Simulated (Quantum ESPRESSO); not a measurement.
## Energy of Sr₃SnO along an even scaling of the cell

System: Sr₃SnO (5 atoms in the cell).
Method: Kohn-Sham DFT of a periodic cell, RPBE with D3, PseudoDojo 0.4.1 SR PBE standard, no spin polarisation (Quantum ESPRESSO 7.5).

The 7 runs differ only in the geometry, by an even scaling of the cell at fixed fractional positions. The structure derives from an entry of the Crystallography Open Database.

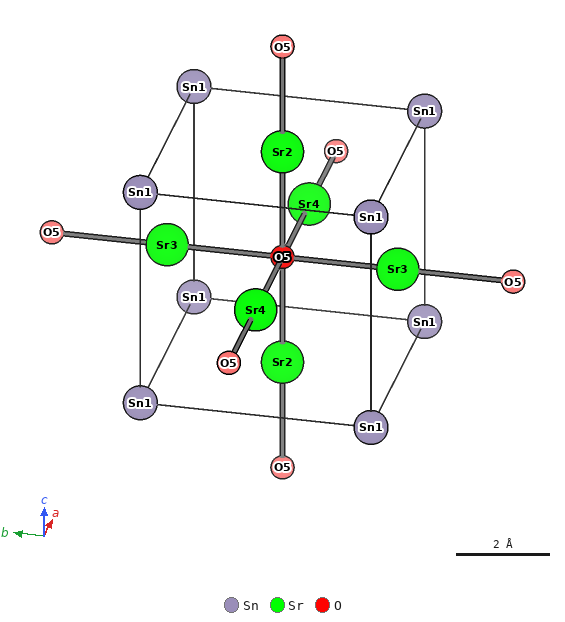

Figure 1. The structure of run 4 (ball-and-stick view of the cell of the calculation, seen at an oblique angle; neighbours outside the cell are drawn fainter; atoms are numbered from 1 in the order of the input).

### Input of run 4
```
&CONTROL
  calculation = 'scf'
  prefix = 'pwscf'
  outdir = './tmp'
  pseudo_dir = './pseudo'
  tprnfor = .true.
  tstress = .true.
  disk_io = 'nowf'
/
&SYSTEM
  ibrav = 0
  nat = 5
  ntyp = 3
  ecutwfc = 84
  nbnd = 34
  input_dft = 'rpbe'
  occupations = 'smearing'
  smearing = 'fd'
  degauss = 0.00367493
  vdw_corr = 'grimme-d3'
  dftd3_version = 3
/
&ELECTRONS
  conv_thr = 1d-09
  electron_maxstep = 120
  mixing_beta = 0.5
/
ATOMIC_SPECIES
Sn   118.7100 Sn.upf
Sr    87.6200 Sr.upf
O     15.9990 O.upf
CELL_PARAMETERS angstrom
   5.1200000000    0.0000000000    0.0000000000
   0.0000000000    5.1200000000    0.0000000000
   0.0000000000    0.0000000000    5.1200000000
ATOMIC_POSITIONS crystal
Sn     0.0000000000    0.0000000000    0.0000000000
Sr     0.5000000000    0.5000000000    0.0000000000
Sr     0.5000000000    0.0000000000    0.5000000000
Sr     0.0000000000    0.5000000000    0.5000000000
O      0.5000000000    0.5000000000    0.5000000000
K_POINTS automatic
5 5 5 0 0 0
```

Command:
```bash
OMP_NUM_THREADS=1 pw.x -in pw.in > pw.out
```

Run 2 differs from it as follows:
```diff
-   5.1200000000    0.0000000000    0.0000000000
-   0.0000000000    5.1200000000    0.0000000000
-   0.0000000000    0.0000000000    5.1200000000
+   5.0508023282    0.0000000000    0.0000000000
+   0.0000000000    5.0508023282    0.0000000000
+   0.0000000000    0.0000000000    5.0508023282
```

### Results, with one run withheld

| run | volume per atom (Å³) | free energy per atom, from the lowest run given (meV) | pressure (GPa) |
| --- | --- | --- | --- |
| 1 | 25.233 | 41.99 | 5.23 |
| 2 | 25.770 | ? | ? |
| 3 | 26.307 | 14.95 | 2.90 |
| 4 | 26.844 | 6.91 | 1.90 |
| 5 | 27.380 | 2.02 | 1.01 |
| 6 | 27.917 | 0.00 | 0.20 |
| 7 | 28.454 | 0.53 | −0.53 |

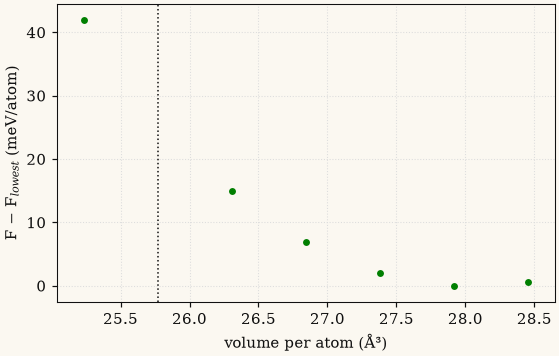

Figure 2. Free energy per atom of the runs given; the dotted line marks run 2.

Estimate the energy of run 2 from the others.

A cubic polynomial in V^(−2/3) (the Birch–Murnaghan form), fitted to the 6 runs given, misses them by at most 0.01 meV per atom. With x = V^(−2/3) − 0.11115 Å⁻², it reads F = 5.3204 + 3788 x + 6.6499e+05 x² + 1.2483e+06 x³ (meV per atom). At run 2 it gives 26.52 meV per atom, and the run itself gives 26.52. The slope of the fit gives a pressure −dF/dV of 4.01 GPa there, and the run prints 4.00 GPa. The fit has its minimum at 28.066 Å³ per atom, where V d²F/dV² gives 38.9 GPa: the bulk modulus at this level, since symmetry fixes the shape and the positions.

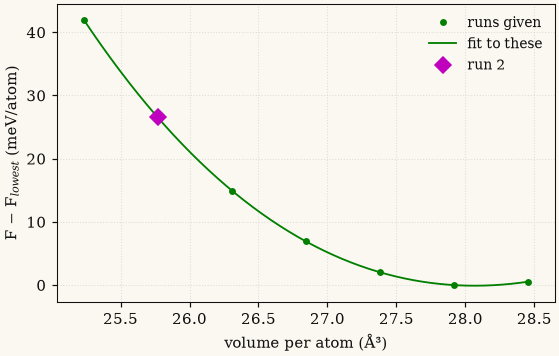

Figure 3. The fit and the withheld run.

### Some lines of the output (run 2)
```
[...]
     total energy              =    -396.51702599 Ry
     total energy              =    -396.70227673 Ry
     total energy              =    -396.81967745 Ry
     total energy              =    -396.82276049 Ry
     total energy              =    -396.82290411 Ry
     total energy              =    -396.82296545 Ry
     total energy              =    -396.82297190 Ry
     total energy              =    -396.82297227 Ry
     total energy              =    -396.82297233 Ry
     the Fermi energy is    10.2106 ev
!    total energy              =    -396.82297233 Ry
     The total energy is F=E-TS. E is the sum of the following terms:
     Computing stress (Cartesian axis) and pressure
          total   stress  (Ry/bohr**3)                   (kbar)     P=       40.03
```

Notes: Also noted for this run: potentials made for another functional. Points of doubt noted for this run: potentials made for another functional.

Time and hardware: 7 timed runs behind this (RPBE+D3 single point; inputs of 5 atoms) took 52 to 58 s of wall time each (median 52 s), on one thread of Arm Neoverse V2. The hosts were shared with other jobs, which can slow a run.
